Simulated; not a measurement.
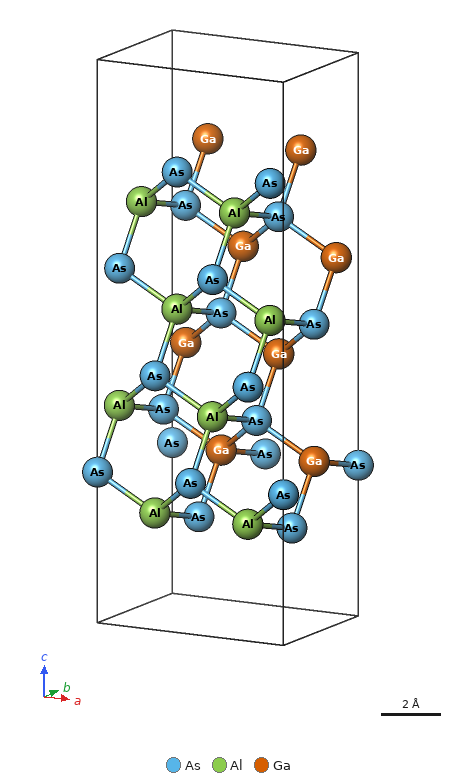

**Figure 1.** The structure (ball-and-stick view of the 2 × 1 repeat of the cell, with the vacuum cut short, seen slightly off an axis). An atom can appear more than once, as a periodic image.

## Single-point calculation of AlGaAs₂ (part 1 of 2)

AlGaAs₂ (slab, 16 atoms in the cell), computed with DFT PBE, scalar-relativistic, plane waves, PAW, no spin polarisation.

The structure derives from a Materials Project entry. It belongs to a series of runs on one base structure; here: (1 0 1) slab cut from the bulk. Figures and captions count atoms from 1; the log counts them from 0 in places.

Output:
```
Warning: crystal.symmetry: narrowed to the stabiliser of the k-point mesh — unitary ops 2 → 1; excluded 1 operation that carries a point of the 7×4×1 mesh (shift [0, 0, 0]) off the mesh (the run samples exactly the mesh kpoints.mp_grid names, as under crystal.symmetry.detect: false, and its converged state has the mesh's symmetry, not the crystal's; ε∞, the Born charges and the force constants of a linear response (`dielectric:` by the response, `phonons.method: dfpt`) are averaged over those of the crystal's operations that the state keeps within a tolerance, where `mesh_tensors`, `unaveraged_element` or `gamma_mean_max_change_ev_ang2` stands beside them; a row that `dielectric.field_direction` solves alone is averaged likewise, with nothing beside; a Γ-centred mesh of equal divisions is mapped onto itself by every operation and keeps the whole group, as does a half-shifted one under kpoints.further_shifts: images)
Engine: dft, x86_64-unknown-linux-gnu
Pseudopotentials: kind: paw
Pseudopotential: As, paw, valence charge 15, recommended cutoff 420 eV (normal), As.paw
Pseudopotential: Al, paw, valence charge 3, recommended cutoff 420 eV (normal), Al.paw
Pseudopotential: Ga, paw, valence charge 13, recommended cutoff 420 eV (normal), Ga.paw
Functional definition: PBE
  parameter kappa = 0.804
  parameter beta = 0.06672455060314922
  exchange = pbe_x(kappa = kappa, mu = beta*pi^2/3)
  correlation = pbe_c(beta = beta)
Crystal: 16 atoms, lattice volume = 751.615 Å³
Basis set: ecut = 420 eV, 14717 PW (Γ), exchange–correlation on 60×96×384 points (8 copies of the dense FFT grid, shifted against one another)
Bands: 111, of which v1, the nominal top of the filled ones, is band 92 counted from 1 (91 counted from 0)
Symmetry: 1 space group operations
k-points: 15 of 28 (time reversal used)
Non-local potential: As, projectors of the file, l = 0: 2, l = 1: 2, l = 2: 3, l = 3: 1
Non-local potential: Al, projectors of the file, l = 0: 2, l = 1: 2, l = 2: 1
Non-local potential: Ga, projectors of the file, l = 0: 2, l = 1: 2, l = 2: 3, l = 3: 1
PAW form: soft (Blöchl's): semilocal exchange-correlation on the pseudo side does not see the compensation charge
PAW one-centre angular grid: As, 590 points (default); XC on 64 Gauss nodes
PAW one-centre angular grid: Al, 110 points (default); XC on 64 Gauss nodes
PAW one-centre angular grid: Ga, 590 points (default); XC on 64 Gauss nodes
Initial density: superposition of atomic densities (neutral atoms: chi_scale 0, normalization atom), corrected by the library's trained network
Initial wavefunctions: pseudopotential atomic-orbital guess
Functional: x = pbe(κ = 0.804, μ = 0.2195149727645171), c = pbe(β = 0.06672455060314922)
SCF iter   1: F=—  HF=-56132.988036 eV  |F-HF|=—  |Δ(HF+E_count)|=         —  Δρ=1.91e-3  dr2=1.60e-1  ethr=1.77e-3  p=-0.018 e·Å  D=-4.40e-3 V/Å  ΔV_dip=0.12 eV  dr2_dipole=5.70e-2  V_vac-E_F(+/−)=4.86/4.74 eV  ⟨swp⟩=6.5  Hψ=6436  notcnv=0  defer=72
efield: sawtooth ramp at fractional position 0.9800 (placed from the atoms, in the widest stretch of the axis that holds none; the zero of the levels goes with the place), width 0.0400; the density the first Hamiltonian is built on has a dipole p = -0.018 e·Å; the dipole correction subtracts the counter field D = -4.40e-3 V/Å, which shifts the + side's vacuum level by +0.12 eV against the − side's; the planar-averaged density in the ramp window peaks in size at 1.8e-5 e/Å³
preconditioner: auto → LDOS  [metal: Δε(μ)=0.011 eV  Ē_g=11.815 eV  σ=0.050 eV  W_gap=0.12  n_scr=142 (ndim 8)  ℏωp=13.8 eV  f_vac=0.454  D(μ)=14.74/eV (n_scr^D=88)  β→1.0]
SCF iter   2: F=—  HF=-56132.975936 eV  |F-HF|=—  |Δ(HF+E_count)|=   1.21e-2  Δρ=1.37e-3  dr2=5.65e-2  ethr=8.69e-5  p=-0.054 e·Å  D=-1.30e-2 V/Å  ΔV_dip=0.36 eV  dr2_dipole=3.12e-3  V_vac-E_F(+/−)=4.92/4.56 eV  ⟨swp⟩=2.9  Hψ=2764  notcnv=0  defer=173
SCF iter   3: F=—  HF=-56132.969873 eV  |F-HF|=—  |Δ(HF+E_count)|=   6.06e-3  Δρ=9.00e-4  dr2=3.37e-2  ethr=3.07e-5  p=-0.049 e·Å  D=-1.18e-2 V/Å  ΔV_dip=0.32 eV  dr2_dipole=6.13e-3  V_vac-E_F(+/−)=4.93/4.61 eV  ⟨swp⟩=2.5  Hψ=2621  notcnv=0  defer=173
SCF iter   4: F=—  HF=-56132.965677 eV  |F-HF|=—  |Δ(HF+E_count)|=   4.20e-3  Δρ=5.54e-4  dr2=1.44e-2  ethr=1.83e-5  p=-0.054 e·Å  D=-1.30e-2 V/Å  ΔV_dip=0.36 eV  dr2_dipole=1.53e-3  V_vac-E_F(+/−)=4.94/4.58 eV  ⟨swp⟩=2.0  Hψ=2072  notcnv=0  defer=173
SCF iter   5: F=—  HF=-56132.964678 eV  |F-HF|=—  |Δ(HF+E_count)|=   9.98e-4  Δρ=4.52e-4  dr2=7.34e-3  ethr=7.85e-6  p=-0.060 e·Å  D=-1.43e-2 V/Å  ΔV_dip=0.39 eV  dr2_dipole=2.50e-7  V_vac-E_F(+/−)=4.95/4.56 eV  ⟨swp⟩=1.9  Hψ=1522  notcnv=0  defer=173
SCF iter   6: F=—  HF=-56132.964272 eV  |F-HF|=—  |Δ(HF+E_count)|=   4.07e-4  Δρ=3.82e-4  dr2=5.05e-3  ethr=3.99e-6  p=-0.061 e·Å  D=-1.48e-2 V/Å  ΔV_dip=0.41 eV  dr2_dipole=3.52e-4  V_vac-E_F(+/−)=4.95/4.55 eV  ⟨swp⟩=1.1  Hψ=1493  notcnv=0  defer=173
SCF iter   7: F=—  HF=-56132.963936 eV  |F-HF|=—  |Δ(HF+E_count)|=   3.36e-4  Δρ=2.89e-4  dr2=3.24e-3  ethr=2.75e-6  p=-0.061 e·Å  D=-1.47e-2 V/Å  ΔV_dip=0.41 eV  dr2_dipole=4.92e-4  V_vac-E_F(+/−)=4.95/4.54 eV  ⟨swp⟩=1.5  Hψ=1499  notcnv=0  defer=173
SCF iter   8: F=—  HF=-56132.963601 eV  |F-HF|=—  |Δ(HF+E_count)|=   3.35e-4  Δρ=1.76e-4  dr2=1.10e-3  ethr=1.76e-6  p=-0.060 e·Å  D=-1.45e-2 V/Å  ΔV_dip=0.40 eV  dr2_dipole=2.73e-4  V_vac-E_F(+/−)=4.94/4.54 eV  ⟨swp⟩=2.0  Hψ=2267  notcnv=0  defer=173
SCF iter   9: F=—  HF=-56132.963482 eV  |F-HF|=—  |Δ(HF+E_count)|=   1.19e-4  Δρ=8.90e-5  dr2=4.28e-4  ethr=5.99e-7  p=-0.059 e·Å  D=-1.41e-2 V/Å  ΔV_dip=0.39 eV  dr2_dipole=1.20e-4  V_vac-E_F(+/−)=4.94/4.55 eV  ⟨swp⟩=2.0  Hψ=2279  notcnv=0  defer=173
SCF iter  10: F=—  HF=-56132.963437 eV  |F-HF|=—  |Δ(HF+E_count)|=   4.51e-5  Δρ=4.67e-5  dr2=1.22e-4  ethr=2.32e-7  p=-0.058 e·Å  D=-1.39e-2 V/Å  ΔV_dip=0.38 eV  dr2_dipole=7.50e-6  V_vac-E_F(+/−)=4.93/4.55 eV  ⟨swp⟩=2.0  Hψ=2068  notcnv=0  defer=173
SCF iter  11: F=—  HF=-56132.963440 eV  |F-HF|=—  |Δ(HF+E_count)|=   2.54e-6  Δρ=2.98e-5  dr2=4.57e-5  ethr=6.63e-8  p=-0.057 e·Å  D=-1.38e-2 V/Å  ΔV_dip=0.38 eV  dr2_dipole=5.61e-7  V_vac-E_F(+/−)=4.93/4.55 eV  ⟨swp⟩=1.9  Hψ=1570  notcnv=0  defer=173
SCF iter  12: F=—  HF=-56132.963594 eV  |F-HF|=—  |Δ(HF+E_count)|=   1.54e-4  Δρ=2.08e-5  dr2=1.69e-5  ethr=2.48e-8  p=-0.057 e·Å  D=-1.38e-2 V/Å  ΔV_dip=0.38 eV  dr2_dipole=2.66e-7  V_vac-E_F(+/−)=4.93/4.55 eV  ⟨swp⟩=2.0  Hψ=1820  notcnv=0  defer=173
SCF iter  13: F=—  HF=-56132.963592 eV  |F-HF|=—  |Δ(HF+E_count)|=   1.50e-6  Δρ=1.61e-5  dr2=8.32e-6  ethr=9.16e-9  p=-0.057 e·Å  D=-1.38e-2 V/Å  ΔV_dip=0.38 eV  dr2_dipole=3.56e-7  V_vac-E_F(+/−)=4.93/4.55 eV  ⟨swp⟩=2.0  Hψ=1757  notcnv=0  defer=173
SCF iter  14: F=—  HF=-56132.963592 eV  |F-HF|=—  |Δ(HF+E_count)|=   1.23e-7  Δρ=1.17e-5  dr2=4.02e-6  ethr=4.52e-9  p=-0.057 e·Å  D=-1.38e-2 V/Å  ΔV_dip=0.38 eV  dr2_dipole=3.97e-7  V_vac-E_F(+/−)=4.93/4.55 eV  ⟨swp⟩=2.0  Hψ=2139  notcnv=0  defer=173
SCF iter  15: F=—  HF=-56132.963592 eV  |F-HF|=—  |Δ(HF+E_count)|=   3.51e-7  Δρ=7.42e-6  dr2=1.37e-6  ethr=2.18e-9  p=-0.057 e·Å  D=-1.38e-2 V/Å  ΔV_dip=0.38 eV  dr2_dipole=2.33e-7  V_vac-E_F(+/−)=4.93/4.55 eV  ⟨swp⟩=2.0  Hψ=2068  notcnv=0  defer=173
SCF iter  16: F=—  HF=-56132.963592 eV  |F-HF|=—  |Δ(HF+E_count)|=   7.76e-8  Δρ=4.59e-6  dr2=3.65e-7  ethr=7.46e-10  p=-0.057 e·Å  D=-1.38e-2 V/Å  ΔV_dip=0.38 eV  dr2_dipole=2.28e-8  V_vac-E_F(+/−)=4.93/4.55 eV  ⟨swp⟩=2.0  Hψ=2068  notcnv=0  defer=173
SCF iter  17: F=—  HF=-56132.963592 eV  |F-HF|=—  |Δ(HF+E_count)|=   4.21e-8  Δρ=2.86e-6  dr2=1.40e-7  ethr=1.98e-10  p=-0.057 e·Å  D=-1.38e-2 V/Å  ΔV_dip=0.38 eV  dr2_dipole=4.69e-9  V_vac-E_F(+/−)=4.93/4.55 eV  ⟨swp⟩=2.0  Hψ=2222  notcnv=0  defer=173
SCF iter  18: F=-56132.963592 eV  HF=-56132.963592 eV  |F-HF|=1.07e-8  |Δ(HF+E_count)|=   3.03e-8  Δρ=1.94e-6  dr2=6.70e-8  ethr=5.43e-11  p=-0.057 e·Å  D=-1.38e-2 V/Å  ΔV_dip=0.38 eV  dr2_dipole=7.47e-9  V_vac-E_F(+/−)=4.93/4.55 eV  ⟨swp⟩=18.0  Hψ=12078  notcnv=0
SCF 1 converged in 18 iterations: F = -56132.963592 eV  dr2 = 6.70e-8
  greatest PAW one-centre occupation: 0.999 electrons in one spin orbital (limit 2), on the As atom at site 0 (counted from 0), in its partial waves of l = 2
```

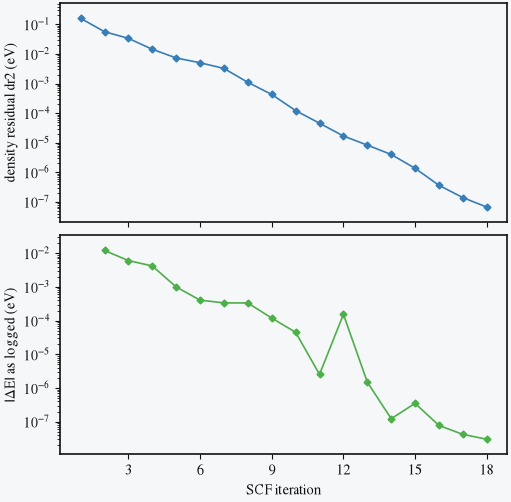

**Figure 2.** Convergence of the self-consistent field: density residual dr2 and size of the energy change against the SCF iteration. The residual falls at every step.

```
WARN: The output density's exchange-correlation potential varies sharply where the density is thin. Do not read a vacuum level from v_tot or v_xc, or from such a field of the output density. On a cell that repeats whose density bears no net charge and no dipole along the vacuum's axis use v_es (v_loc + v_h of the components); under efield.dipole_correction with no amplitude use v_es + v_field, which holds any external_charges[].barrier, or the levels of the report's work_function block, which leave it out; under a non-zero efield.amplitude the vacuum is tilted and has no level; on a cell that repeats and bears such a dipole with no correction it is tilted too, and efield.dipole_correction with no amplitude gives each side of its ramp a level where efield: is served; in a cell that repeats whose density bears a net charge (total_charge, or a fill off its count) it is curved and has none; of a slab under crystal.periodic whose density bears no net charge use v_es, which has a level on each side, short of where the two are joined; of another it falls or rises all the way out and has none; of a slab beside external_charges read slab_vacuum_level instead, which it has where they leave it neutral. The grid or the basis barely resolves most such structure, and the values can differ between equally converged runs; as a rule a tighter scf.convergence.dr2_threshold does not remove it. Where the density itself ripples (under the LDA too) a higher basis.ecutwfc lessens it. The files hold the spikes' plane waves up to the density's cutoff. Files: v_tot_of_output_density and the like, and their columns of v_z.tsv (output.write_potential); v_xc_of_output_density and the like, and their columns of v_comp_z.tsv (output.write_potential_components). Measured: with its Gaussian average of σ = 0.25 Å subtracted twice, the exchange-correlation potential is over 0.1 eV at 9 of the grid points where the equally averaged density (valence and model cores) is under 1e-3 e/Å³, and 0.144 eV at the most among them, at an averaged density of 1.1e-8 e/Å³. The input density's (outcome.potential() and, of a run that writes arrays, v_tot and v_xc) is over 0.1 eV, so measured, at 17 points of its own thin density, 0.119 eV at the most. See output.write_potential in the manual, Limitations
SCF converged after 18 iterations
Free energy (F): -56132.963592 eV
Harris-Foulkes:  -56132.963592 eV  (|F-HF|=1.07e-8)
Internal energy: -56132.945363 eV  (E = F + TS)
E sigma→0 (E₀):  -56132.954478 eV
Entropy (-TS):   -0.018229 eV (-1.139 meV/atom)
Fermi energy:    1.228936 eV
Dipole field:    D = -0.013835 V/Å  (p = -0.057467 e·Å, saw-weighted, corrected)
Work function:   Φ+ = 4.9295 eV   Φ− = 4.5485 eV
Levels:          The Fermi level and band energies are counted from a zero that moves with the ramp; work functions are not
--- Per-component energies (eV) ---
  E_band       = -3489.905129
  E_kinetic    = 1366.933920
  E_local      = -153650.697121  (includes V_loc(G=0)·N_el)
  E_nonlocal   = -3626.741019
  E_hartree    = 76594.895023
  E_xc         = -1060.992594
  E_vxc        = -970.478958  (∫ρ·V_xc dr)
  E_paw        = -24503.610347  (= ΣΔE_a)
  E_vpaw       = 200.980305  (= ΣTr[D̂ρ^β])
  E_aug_tail   = -0.000420  (compensation charges beyond the density's cutoff)
  E_efield     = 0.000398  (sawtooth field / dipole correction)
  E_vefield    = 0.310537  (∫n·V_field dr)
  E_ewald      = 48747.266797
  E_smearing   = -0.018229  (= −TS)
  E_closure    = 0.000000  (closes the sum)
  Σ components = -56132.963592   (vs F -56132.963592, Δ=0.00e0)
--- Forces (eV/Å), atoms counted from 1 ---
  atom   1  As    -0.00178020    -0.14011149    -0.65519387
  atom   2  Al     0.00135713     1.26040195     1.02697461
  atom   3  As    -0.00217240    -0.80299130    -0.79901716
  atom   4  Ga     0.00124213    -0.61953757     0.06190516
  atom   5  As    -0.00258548     0.08092895     0.15135721
  atom   6  Al     0.00142004     0.36582313     0.29587696
  atom   7  As    -0.00213876    -0.12792325    -0.24877070
  atom   8  Ga     0.00177561    -0.09272163     0.01103578
  atom   9  As    -0.00533792    -0.01177539     0.03412798
  atom  10  Al     0.00057159    -0.00946798     0.16343894
  atom  11  As     0.00103823    -0.00799794    -0.27696628
  atom  12  Ga     0.00587765     0.20333589    -0.06137417
  atom  13  As    -0.01042161    -0.38986550    -0.07532622
  atom  14  Al    -0.00014995    -0.56199112     0.27432008
  atom  15  As    -0.00267026     0.34806444     0.28521252
  atom  16  Ga     0.01397423     0.50586710    -0.18758476
  max |Σ_I F_I| component: 3.83e-5 eV/Å
--- Stress (GPa, compression-positive) ---
       -0.484772      -0.004157       0.012303
       -0.004157      -0.627329       0.085105
        0.012303       0.085109       0.301733
  P = ⅓ Tr σ = -0.2701 GPa (-2.701 kbar)
--- Band table (eV; the first three rows and the last of 15) ---
```

The PBE single point behind this (16 atoms in its input) took 44 s of wall time on 2 threads of AMD EPYC 9R45 (Zen 5), with a peak memory of 1.8 GiB. Command: `dft run input.yaml --threads 2 --pin off --max-ram 5120MiB --backend cpu --events-out ev --progress --plain --runs-dir out`. The host was shared, and the program was a development build.
